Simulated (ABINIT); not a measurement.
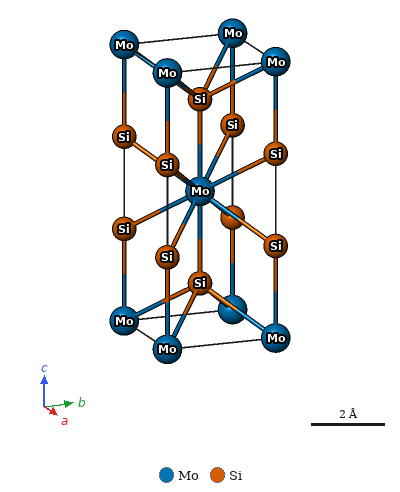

The input geometry (ball-and-stick view of the cell 2 times as large as that of the calculation, set on its symmetry axes, seen slightly off an axis).

Geometry relaxation of MoSi₂ (part 1 of 3)

System: MoSi₂ (I4/mmm, 3 atoms in the cell).
Method: Kohn-Sham DFT of a periodic cell, LDA, JTH PAW LDA v2.0, no spin polarisation (ABINIT 10.8.3).

The structure derives from an entry of the Crystallography Open Database.

## Input
```
pp_dirpath "./"
pseudos "Mo.LDA_PW-JTH.xml, Si.LDA_PW-JTH.xml"

acell 3*1.0
rprim
    -3.0235617994     3.0235617994     7.4275685328
     3.0235617994    -3.0235617994     7.4275685328
     3.0235617994     3.0235617994    -7.4275685328
ntypat 2
znucl 42 14
natom 3
typat 1 2 2
xred
     0.0000000000     0.0000000000     0.0000000000
     0.6670000000     0.6670000000     0.0000000000
     0.3330000000     0.3330000000     0.0000000000
chkprim 0
chksymtnons 0
tolsym 1.0e-6

ecut 15.0
pawecutdg 30.0

kptopt 1
ngkpt 12 12 12
nshiftk 1
shiftk 0.0 0.0 0.0

ixc 7

nband 15
occopt 3
tsmear 0.00183747

nstep 100
tolvrs 1.0e-9

iomode 3
prtwf 0
prtden 0
prteig 0
prtebands 0

ionmov 2
ntime 60
tolmxf 0.0005
optcell 2
dilatmx 1.08
ecutsm 0.5
```

Hardware: 1 thread of Arm Neoverse V2, 24 GiB of memory available, shared host.

Launch command:
```bash
abinit run.abi > log 2>&1
```

## What the program printed
```
.Version 10.8.3 of ABINIT
 Symmetries : space group I4/m m m (#139); Bravais tI (body-center tetrag.)
================================================================================
 Values of the parameters that define the memory need of the present run
     intxc =       0    ionmov =       2      iscf =      17    lmnmax =      18
     lnmax =       6     mgfft =      36  mpssoang =       3    mqgrid =    3001
     natom =       3  nloc_mem =       2    nspden =       1   nspinor =       1
    nsppol =       1      nsym =      16    n1xccc =       1    ntypat =       2
    occopt =       3   xclevel =       1
       mpw =         970          nfft =       46656          nkpt =         163
 PAW method is used; the additional fine FFT grid is defined by:
   mgfftf=        48    nfftf =    110592
================================================================================
================================================================================

--------------------------------------------------------------------------------
------------- Echo of variables that govern the present computation ------------
--------------------------------------------------------------------------------
 -outvars: echo values of preprocessed input variables --------
            acell      1.0000000000E+00  1.0000000000E+00  1.0000000000E+00 Bohr
              amu      9.59400000E+01  2.80855000E+01
          chkprim           0
      chksymtnons           0
          dilatmx      1.08000000E+00
             ecut      1.50000000E+01 Hartree
           ecutsm      5.00000000E-01 Hartree
           ionmov           2
                       outvar_i_n : Printing only first  50 k-points.
              ixc           7
                       outvar_i_n : Printing only first  50 k-points.
         kptrlatt       12    0    0      0   12    0      0    0   12
          kptrlen      7.25654832E+01
            natom           3
            nband          15
            ngfft          36      36      36
          ngfftdg          48      48      48
             nkpt         163
            nstep         100
             nsym          16
            ntime          60
           ntypat           2
                       prtocc : prtvol=0, do not print more k-points.
           occopt           3
          optcell           2
        pawecutdg      3.00000000E+01 Hartree
           prtden           0
        prtebands           0
           prteig           0
            prtwf           0
            rprim     -3.0235617994E+00  3.0235617994E+00  7.4275685328E+00
                       3.0235617994E+00 -3.0235617994E+00  7.4275685328E+00
                       3.0235617994E+00  3.0235617994E+00 -7.4275685328E+00
          spgroup         139
           tolmxf      5.00000000E-04
           tolsym      1.00000000E-06
           tolvrs      1.00000000E-09
           tsmear      1.83747000E-03 Hartree
            typat      1  2  2
           useylm           1
                       outvars : Printing only first  50 k-points.
           xangst      0.0000000000E+00  0.0000000000E+00  0.0000000000E+00
                       1.3376319501E-16 -9.8898455640E-17  5.2432869964E+00
                       3.8556339167E-17 -2.1150104970E-17  2.6177129982E+00
            xcart      0.0000000000E+00  0.0000000000E+00  0.0000000000E+00
                       2.5277580429E-16 -1.8689099543E-16  9.9083764228E+00
                       7.2860921443E-17 -3.9967905927E-17  4.9467606428E+00
             xred      0.0000000000E+00  0.0000000000E+00  0.0000000000E+00
                       6.6700000000E-01  6.6700000000E-01  1.0895231060E-17
                       3.3300000000E-01  3.3300000000E-01  5.4394481902E-18
            znucl       42.00000   14.00000

================================================================================

 chkinp: Checking input parameters for consistency.

================================================================================
== DATASET  1 ==================================================================

--- !DatasetInfo
iteration_state: {dtset: 1, }
dimensions: {natom: 3, nkpt: 163, mband: 15, nsppol: 1, nspinor: 1, nspden: 1, mpw: 970, }
cutoff_energies: {ecut:  15.0, pawecutdg:  30.0, }
electrons: {nelect:   2.20000000E+01, charge:   0.00000000E+00, occopt:   3.00000000E+00, tsmear:   1.83747000E-03, }
meta: {optdriver: 0, ionmov: 2, optcell: 2, iscf: 17, paral_kgb: 0, }
...

 Exchange-correlation functional for the present dataset will be:
  LDA: Perdew-Wang 92 LSD fit to Ceperley-Alder data - ixc=7
  J.P.Perdew and Y.Wang, PRB 45, 13244 (1992)

 Real(R)+Recip(G) space primitive vectors, cartesian coordinates (Bohr,Bohr^-1):
 R(1)= -3.0235618  3.0235618  7.4275685  G(1)=  0.0000000  0.1653679  0.0673168
 R(2)=  3.0235618 -3.0235618  7.4275685  G(2)=  0.1653679  0.0000000  0.0673168
 R(3)=  3.0235618  3.0235618 -7.4275685  G(3)=  0.1653679  0.1653679  0.0000000
 Unit cell volume ucvol=  2.7160913E+02 bohr^3
 Angles (23,13,12)=  1.38683989E+02  1.38683989E+02  5.98570360E+01 degrees

 Coarse grid specifications (used for wave-functions):

 getcut: wavevector=  0.0000  0.0000  0.0000  ngfft=  36  36  36
         ecut(hartree)=     17.496   => boxcut(ratio)=   2.23428

 getcut : COMMENT -
  Note that boxcut > 2.2 ; recall that boxcut=Gcut(box)/Gcut(sphere) = 2
  is sufficient for exact treatment of convolution.
  Such a large boxcut is a waste : you could raise ecut
  e.g. ecut=   21.835054 Hartrees makes boxcut=2

 Fine grid specifications (used for densities):

 getcut: wavevector=  0.0000  0.0000  0.0000  ngfft=  48  48  48
         ecut(hartree)=     34.992   => boxcut(ratio)=   2.10324

--- Pseudopotential description ------------------------------------------------
- pspini: atom type   1  psp file is ./Mo.LDA_PW-JTH.xml
 Pseudopotential format is: paw10
 basis_size (lnmax)=  6 (lmn_size= 18), orbitals=   0   0   1   1   2   2
 Spheres core radius: rc_sph= 2.20740211
 Shapefunction is SIN type: shapef(r)=[sin(pi*r/rshp)/(pi*r/rshp)]**2
 Radius for shape functions =  1.91008465
 Compensation charge density is not taken into account in XC energy/potential

- pspini: atom type   2  psp file is ./Si.LDA_PW-JTH.xml
 Pseudopotential format is: paw10
 basis_size (lnmax)=  4 (lmn_size=  8), orbitals=   0   0   1   1
 Spheres core radius: rc_sph= 1.90944987
 Shapefunction is BESSEL type: shapef(r,l)=aa(1,l)*jl(q(1,l)*r)+aa(2,l)*jl(q(2,l)*r)
 Radius for shape functions =  1.60149249
 Compensation charge density is not taken into account in XC energy/potential

   7.69681009E+02                                ecore*ucvol(ha*bohr**3)
--------------------------------------------------------------------------------

================================================================================

=== [ionmov= 2] Broyden-Fletcher-Goldfarb-Shanno method (forces)
================================================================================

--- Iteration: ( 1/60) Internal Cycle: (1/1)
--------------------------------------------------------------------------------

---SELF-CONSISTENT-FIELD CONVERGENCE--------------------------------------------

--- !BeginCycle
iteration_state: {dtset: 1, itime: 1, icycle: 1, }
solver: {iscf: 17, nstep: 100, nline: 4, wfoptalg: 10, }
tolerances: {tolvrs: 1.00E-09, }
...

     iter   Etot(hartree)      deltaE(h)  residm     nres2
 ETOT  1  -76.866396497564    -7.687E+01 1.289E+00 1.535E+01
 ETOT  2  -77.165129925136    -2.987E-01 4.974E-02 3.787E+00
 ETOT  3  -77.159395765219     5.734E-03 2.458E-02 6.241E-01
 ETOT  4  -77.159095124590     3.006E-04 1.272E-02 3.545E-02
 ETOT  5  -77.159468798667    -3.737E-04 4.970E-03 4.719E-03
 ETOT  6  -77.159569060149    -1.003E-04 1.253E-03 6.940E-03
 ETOT  7  -77.159580950338    -1.189E-05 2.945E-03 1.833E-05
 ETOT  8  -77.159592201082    -1.125E-05 7.299E-04 3.404E-04
 ETOT  9  -77.159595019091    -2.818E-06 1.162E-03 2.801E-06
 ETOT 10  -77.159596148093    -1.129E-06 4.173E-04 6.180E-05
 ETOT 11  -77.159596461415    -3.133E-07 2.225E-04 2.181E-07
 ETOT 12  -77.159596624286    -1.629E-07 3.197E-04 1.716E-06
 ETOT 13  -77.159596680997    -5.671E-08 1.360E-04 3.796E-09
 ETOT 14  -77.159596703704    -2.271E-08 2.139E-04 7.321E-08
 ETOT 15  -77.159596713081    -9.377E-09 8.762E-05 1.297E-08
 ETOT 16  -77.159596717119    -4.039E-09 1.305E-04 2.552E-08
 ETOT 17  -77.159596718960    -1.841E-09 5.577E-05 9.464E-09
 ETOT 18  -77.159596719808    -8.480E-10 7.529E-05 9.067E-09
 ETOT 19  -77.159596720209    -4.011E-10 5.740E-05 4.705E-09
 ETOT 20  -77.159596720400    -1.907E-10 6.088E-05 3.917E-09
 ETOT 21  -77.159596720487    -8.697E-11 5.677E-05 3.929E-10

 At SCF step   21       nres2   =  3.93E-10 < tolvrs=  1.00E-09 =>converged.

 Cartesian components of stress tensor (hartree/bohr^3)
  sigma(1 1)=  1.79552075E-04  sigma(3 2)=  0.00000000E+00
  sigma(2 2)=  1.79552075E-04  sigma(3 1)=  0.00000000E+00
  sigma(3 3)=  2.42811262E-04  sigma(2 1)=  0.00000000E+00

--- !ResultsGS
iteration_state: {dtset: 1, itime: 1, icycle: 1, }
comment   : Summary of ground state results
lattice_vectors:
- [ -3.0235618,   3.0235618,   7.4275685, ]
- [  3.0235618,  -3.0235618,   7.4275685, ]
- [  3.0235618,   3.0235618,  -7.4275685, ]
lattice_lengths: [   8.57045,    8.57045,    8.57045, ]
lattice_angles: [138.684, 138.684,  59.857, ] # degrees, (23, 13, 12)
lattice_volume:   2.7160913E+02
convergence: {deltae: -8.697E-11, res2:  3.929E-10, residm:  5.677E-05, diffor: null, }
etotal    :  -7.71595967E+01
entropy   :   0.00000000E+00
fermie    :   4.47010561E-01
cartesian_stress_tensor: # hartree/bohr^3
- [  1.79552075E-04,   0.00000000E+00,   0.00000000E+00, ]
- [  0.00000000E+00,   1.79552075E-04,   0.00000000E+00, ]
- [  0.00000000E+00,   0.00000000E+00,   2.42811262E-04, ]
pressure_GPa:  -5.9030E+00
xred      :
- [  0.0000E+00,   0.0000E+00,   0.0000E+00, Mo]
- [  6.6700E-01,   6.6700E-01,   1.0895E-17, Si]
- [  3.3300E-01,   3.3300E-01,   5.4394E-18, Si]
cartesian_forces: # hartree/bohr
- [ -0.00000000E+00,  -0.00000000E+00,  -2.89120579E-19, ]
- [  7.14115806E-19,   7.14115806E-19,  -7.21716757E-03, ]
- [ -7.14115806E-19,  -7.14115806E-19,   7.21716757E-03, ]
force_length_stats: {min:   2.89120579E-19, max:   7.21716757E-03, mean:   4.81144505E-03, }
...

 Integrated electronic density in atomic spheres:
 ------------------------------------------------
 Atom  Sphere_radius  Integrated_density
    1        2.20740         11.40985978
    2        1.90945          1.56339034
    3        1.90945          1.56339034

---OUTPUT-----------------------------------------------------------------------

 Cartesian coordinates (xcart) [bohr]
  0.00000000000000E+00  0.00000000000000E+00  0.00000000000000E+00
  2.52775804289420E-16 -1.86890995434006E-16  9.90837642275520E+00
  7.28609214425629E-17 -3.99679059270414E-17  4.94676064284480E+00
 Reduced coordinates (xred)
  0.00000000000000E+00  0.00000000000000E+00  0.00000000000000E+00
  6.67000000000000E-01  6.67000000000000E-01  1.08952310596873E-17
  3.33000000000000E-01  3.33000000000000E-01  5.43944819021871E-18
 Cartesian forces (fcart) [Ha/bohr]; max,rms= 7.21717E-03 3.40221E-03 (free atoms)
 -0.00000000000000E+00 -0.00000000000000E+00 -2.89120579329468E-19
  7.14115806119293E-19  7.14115806119293E-19 -7.21716756921595E-03
 -7.14115806119293E-19 -7.14115806119293E-19  7.21716756921595E-03
 Gradient of E wrt nuclear positions in reduced coordinates (gred)
  2.14746291721246E-18  2.14746291721246E-18 -2.14746291721246E-18
  5.36060067330531E-02  5.36060067330531E-02 -5.36060067330531E-02
 -5.36060067330531E-02 -5.36060067330531E-02  5.36060067330531E-02
 Scale of Primitive Cell (acell) [bohr]
  1.00000000000000E+00  1.00000000000000E+00  1.00000000000000E+00
 Real space primitive translations (rprimd) [bohr]
 -3.02356179940000E+00  3.02356179940000E+00  7.42756853280000E+00
  3.02356179940000E+00 -3.02356179940000E+00  7.42756853280000E+00
  3.02356179940000E+00  3.02356179940000E+00 -7.42756853280000E+00
 Unitary Cell Volume (ucvol) [Bohr^3]=  2.71609126203972E+02
 Angles (23,13,12)= [degrees]
  1.38683989037273E+02  1.38683989037273E+02  5.98570360034195E+01
 Lengths [Bohr]
  8.57045075938382E+00  8.57045075938382E+00  8.57045075938382E+00
 Stress tensor in cartesian coordinates (strten) [Ha/bohr^3]
  1.79552074592035E-04  0.00000000000000E+00  0.00000000000000E+00
  0.00000000000000E+00  1.79552074592030E-04  0.00000000000000E+00
  0.00000000000000E+00  0.00000000000000E+00  2.42811261940900E-04
 Total energy (etotal) [Ha]= -7.71595967204868E+01

--- Iteration: ( 2/60) Internal Cycle: (1/1)
--------------------------------------------------------------------------------

---SELF-CONSISTENT-FIELD CONVERGENCE--------------------------------------------
```

The LDA cell relaxation behind this (3 atoms in its input) took 9 min of wall time on one thread of Arm Neoverse V2. The machine was shared with other jobs, which can slow a run.
